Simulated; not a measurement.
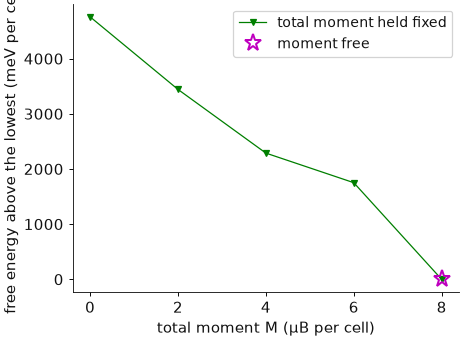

Fixed-spin-moment scan.
- system: CrF₂ (P2_1/c, 6 atoms in the cell)
- method: DFT, PBE, PAW, plane waves, scalar-relativistic; cutoff 420 eV, 7×4×4 k-mesh, Fermi–Dirac smearing of 0.05 eV, collinear spins

> What does the curve say about the magnetic state?

Among the held moments the energy is lowest at M = 8 μB (the edge of the range scanned). The best free run ends at M = 8.0 μB, at or below every held value. Antiparallel orders weren't tried, and these are the states found from these starts; lower ones may exist.

> How far does the point at M = 0 lie above the minimum?

About 4800 meV per cell. That run is non-magnetic, so this is the energy of forming the moments, not the difference to an antiparallel order, which the scan doesn't reach.

Run times: 7 timed runs behind this (inputs of 6 atoms) took 5.7 to 31 s of wall time each (median 11 s), on 2 threads (processor not recorded). The program was a development build.
